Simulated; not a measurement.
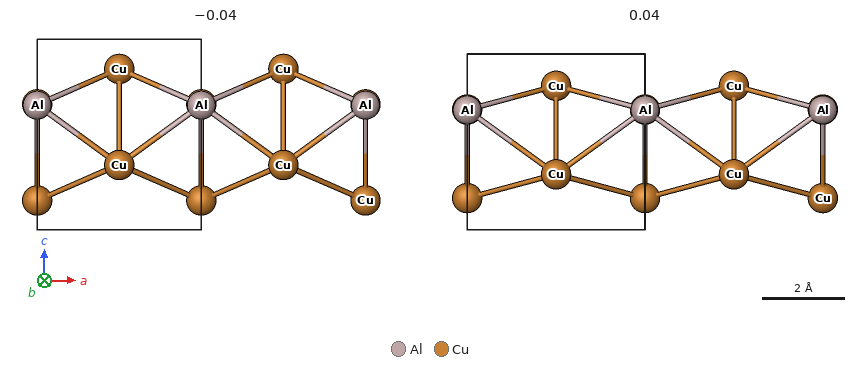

Solid AlCu3 (set up in Pmmn), under biaxial strain in the a–b plane (c and atoms relaxed), with energies (extrapolated to zero smearing) counted from the relaxed crystal, which is the row at zero. The picture shows the first and the last member. The picture is a ball-and-stick view of the cell of the calculation, repeated 2 × 1 × 1 with one cell outlined, seen along the b axis.

Computed with an electronic-structure code: DFT PBEsol, scalar-relativistic, plane waves, PAW. Settings: plane-wave cutoff 420 eV; k-point mesh 8 × 8 × 8; occupations gaussian; smearing width 0.1 eV; no spin polarisation; force threshold 0.008 eV/Å.

| strain | energy (meV/atom) | a (Å) | b (Å) | c (Å) |
| --- | --- | --- | --- | --- |
| −0.04 | 32.56 | 4.009 | 4.914 | 4.652 |
| −0.02 | ? | ? | ? | ? |
| 0.0 | 0.00 | 4.176 | 5.118 | 4.473 |
| 0.02 | 6.78 | 4.259 | 5.221 | 4.384 |
| 0.04 | 24.23 | 4.343 | 5.323 | 4.296 |

### Fill in the missing row.

A parabola through three neighbouring rows (−0.04, 0.0, 0.02) gives, with Lagrange weights, (0.3333)(32.56) + (1.0000)(0.00) + (−0.3333)(6.78) = 8.59 meV/atom. The calculation gives 7.61 meV/atom (a = 4.092 Å, b = 5.016 Å, c = 4.561 Å). The estimate is 0.98 meV/atom too high. From the first member to the last: Cu–Cu 2.444 → 2.655 Å, Al–Cu 2.457 → 2.662 Å, Cu–Cu 2.468 → 2.671 Å.

The whole series:

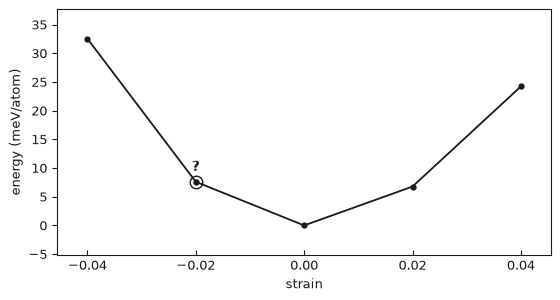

Whether another phase lies lower wasn't checked.

Wall time of the runs with 8 atoms in the input, where recorded: PBEsol single point, 32 s; PBEsol cell relaxation (4 runs), 3.5 to 3.8 min each. They ran on 2 threads of Arm Neoverse V1. Launch command: `dft run input.yaml --threads 2 --pin off --max-ram 5120MiB --backend cpu --events-out ev --progress --plain --runs-dir out`. The times give a sense of scale, and aren't a controlled comparison. The hosts were shared with other jobs. The program was a development build.
